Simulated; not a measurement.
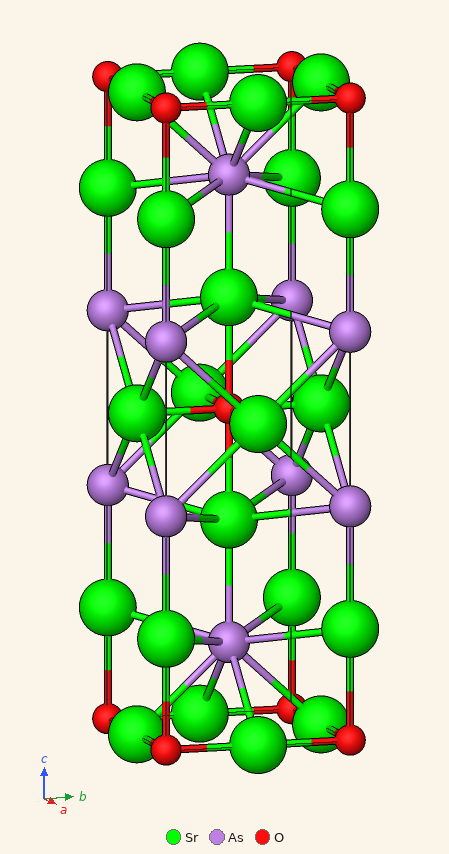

Ball-and-stick drawing of the structure, looking slightly off an axis. The parallelepiped is the conventional unit cell.

Sr₄As₂O, space group I4/mmm (No. 139), a = 4.848 Å, b = 4.848 Å, c = 16.356 Å, α = 90.00°, β = 90.00°, γ = 90.00°. The initial geometry was a structure listed in the Materials Project. Earlier steps of the study, as a rule a relaxation of our own, may have changed the cell and positions, so they can lie some per cent off the listed ones. The program was used for an electronic-structure calculation on it.

This one geometry was computed with an electronic-structure code (DFT, plane waves, PAW) at five levels of theory: PBE, PBE0, PBE with spin-orbit coupling, r2SCAN and HSE06. It was relaxed beforehand with r2SCAN.

Question: How does the band gap change with the level of theory?

Answer: PBE with spin-orbit coupling: a gap of 1.11 eV, indirect; PBE: a gap of 1.19 eV, indirect; r2SCAN: a gap of 1.56 eV, indirect; HSE06: a gap of 1.85 eV, indirect; PBE0: a gap of 2.49 eV, indirect.

Question: Collect the results in a table.

Answer:
| level | cutoff (eV) | k-mesh of the run's cell | gap (eV) | pressure (GPa) |
| --- | --- | --- | --- | --- |
| PBE | 420 | 8×8×8 | 1.19 | 0.7 |
| PBE0 | 420 | 4×4×4 | 2.49 | -0.1 |
| PBE with spin-orbit coupling | 420 | 8×8×8 | 1.11 | 0.7 |
| r2SCAN | 500 | 8×8×8 | 1.56 | 0.0 |
| HSE06 | 420 | 4×4×4 | 1.85 | -0.1 |

Gaps are taken on the k-mesh, the band path or extra points of each run.

Cost: 5 timed runs behind this (inputs of 7 atoms) took 18 s to 3.4 min of wall time each (median 95 s), on 4 threads of Arm Neoverse V1. For example: PBE band structure, 18 s; r2SCAN single point, 25 s; PBE0 single point, 3.4 min; HSE06 single point, 3.4 min. Each time covers all that its run computed. The hosts were shared, and the program was a development build.
